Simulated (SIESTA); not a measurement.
## Energy of ZnAu along an even scaling of the cell

System: ZnAu (Pm-3m, 2 atoms in the cell).
Method: Kohn-Sham DFT of a periodic cell, PBEsol, PseudoDojo 0.4 standard, converted to PSML, no spin polarisation (SIESTA 5.4.2).

The 7 runs differ only in the geometry, by an even scaling of the cell at fixed fractional positions. The structure derives from an entry of the Crystallography Open Database.

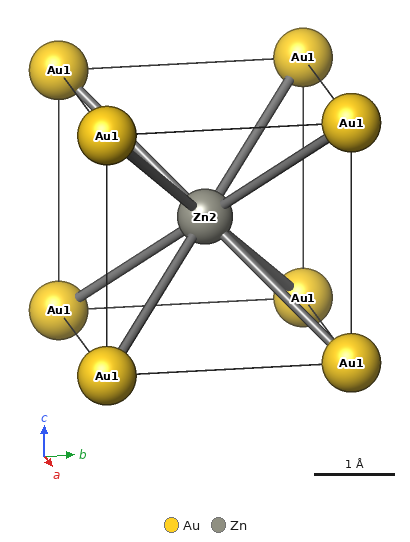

Figure 1. The structure of run 4 (ball-and-stick view of the cell of the calculation, seen slightly off an axis; atoms are numbered from 1 in the order of the input). An atom can appear more than once, as a periodic image.

**Input of run 4**
```
SystemName                      ZnAu
SystemLabel                     ZnAu
NumberOfSpecies                 2
NumberOfAtoms                   2
%block ChemicalSpeciesLabel
  1  79 Au
  2  30 Zn
%endblock ChemicalSpeciesLabel

LatticeConstant                 1.0 Ang
%block LatticeVectors
     3.1470000000     0.0000000000     0.0000000000
     0.0000000000     3.1470000000     0.0000000000
     0.0000000000     0.0000000000     3.1470000000
%endblock LatticeVectors
AtomicCoordinatesFormat         Fractional
%block AtomicCoordinatesAndAtomicSpecies
     0.0000000000     0.0000000000     0.0000000000  1  Au
     0.5000000000     0.5000000000     0.5000000000  2  Zn
%endblock AtomicCoordinatesAndAtomicSpecies

%block kgrid.MonkhorstPack
    8   0   0  0.0
    0   8   0  0.0
    0   0   8  0.0
%endblock kgrid.MonkhorstPack
XC.Functional                   GGA
XC.Authors                      PBEsol
PAO.BasisSize                   DZP
PAO.EnergyShift                 0.003 Ry
Mesh.Cutoff                     800 Ry
OccupationFunction              FD
ElectronicTemperature           0.05 eV
MaxSCFIterations                120
SCF.MustConverge                false
SCF.Mixer.Method                Pulay
SCF.Mixer.Weight                0.25
SCF.Mixer.History               8
SCF.DM.Tolerance                5.0e-05
SCF.H.Tolerance                 1.0e-03 eV
WriteForces                     true
Charge.Mulliken                 end
Charge.Hirshfeld                end
Charge.Voronoi                  end
SaveRho                         true
SaveElectrostaticPotential      true
%block PAO.Basis
  Au 5
  n=5 0 2
    2.662 0.000
  n=6 0 2
    6.968 0.000
  n=5 1 2
    3.170 0.000
  n=6 1 1
    6.968
  n=5 2 2
    5.436 0.000
  Zn 5
  n=3 0 2
    2.276 0.000
  n=4 0 2
    6.317 0.000
  n=3 1 2
    2.537 0.000
  n=4 1 1
    6.317
  n=3 2 2
    4.164 0.000
%endblock PAO.Basis
```

Command:
```bash
siesta ZnAu.fdf > ZnAu.out 2>&1
```

Run 3 has the same physical settings and fractional positions; its lattice vectors (Å) are:
```
   3.125879    0.000000    0.000000
   0.000000    3.125879    0.000000
   0.000000    0.000000    3.125879
```

**Results, with one run withheld**

| run | volume per atom (Å³) | free energy per atom, from the lowest run given (meV) | pressure (GPa) |
| --- | --- | --- | --- |
| 1 | 14.648 | 9.68 | 6.78 |
| 2 | 14.960 | 0.00 | 3.21 |
| 3 | 15.272 | ? | ? |
| 4 | 15.583 | 0.79 | −3.35 |
| 5 | 15.895 | 9.58 | −5.67 |
| 6 | 16.207 | 23.05 | −7.95 |
| 7 | 16.518 | 40.74 | −10.10 |

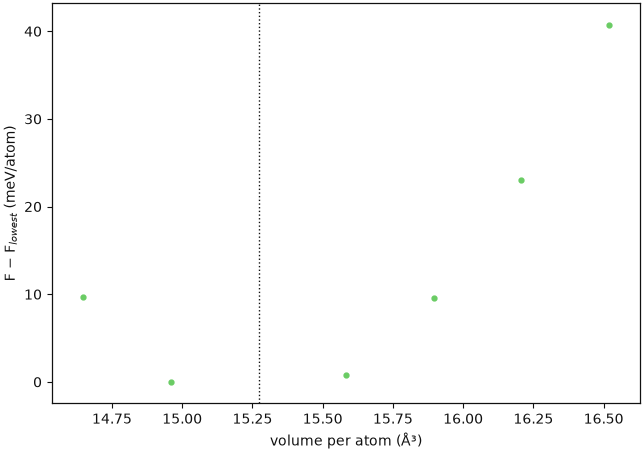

Figure 2. Free energy per atom of the runs given; the dotted line marks run 3.

Fit the runs given and predict run 3.

A cubic polynomial in V^(−2/3) (the Birch–Murnaghan form), fitted to the 6 runs given, misses them by at most 0.05 meV per atom. With x = V^(−2/3) − 0.16009 Å⁻², it reads F = 1.3607 − 3150.4 x + 6.0842e+05 x² + 2.4665e+06 x³ (meV per atom). At run 3 it gives −2.65 meV per atom, and the run itself gives −2.91. The slope of the fit gives a pressure −dF/dV of −0.26 GPa there, and the run prints −0.23 GPa. The fit has its minimum at 15.246 Å³ per atom, where V d²F/dV² gives 155 GPa: the bulk modulus at this level, since symmetry fixes the shape and the positions.

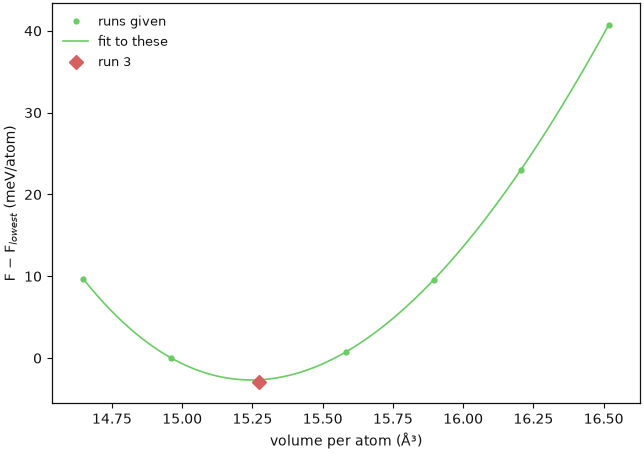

Figure 3. The fit and the withheld run.

**Some lines of the output (run 3)**
```
[...]
outcell: Cell volume (Ang**3)        :     30.5433
stepf: Fermi-Dirac step function
siesta: Etot    =     -9689.417760
siesta: FreeEng =     -9689.424523
        iscf     Eharris(eV)        E_KS(eV)     FreeEng(eV)     dDmax    Ef(eV) dHmax(eV)
siesta: E_KS(eV) =            -9695.8652
siesta: E_KS - E_eggbox =     -9695.8652
siesta: Etot    =     -9695.865150
siesta: FreeEng =     -9695.868100
siesta:         Fermi =      -1.271789
siesta: Cell volume =         30.543324 Ang**3
    Orbital volume contribution        =           1.342514 eV
```

Notes: Points of doubt noted for this run: mulliken charges mean little with such far-reaching orbitals; valence orbitals made in semicore potential. Spin–orbit coupling is left out, which matters for Au. With a small basis of atomic orbitals these values can differ much from converged plane-wave results.

Time and hardware: 7 timed runs behind this (PBEsol single point; inputs of 2 atoms) took 26 to 31 s of wall time each (median 28 s), on one thread of Arm Neoverse V2. The hosts were shared with other jobs, which can slow a run.
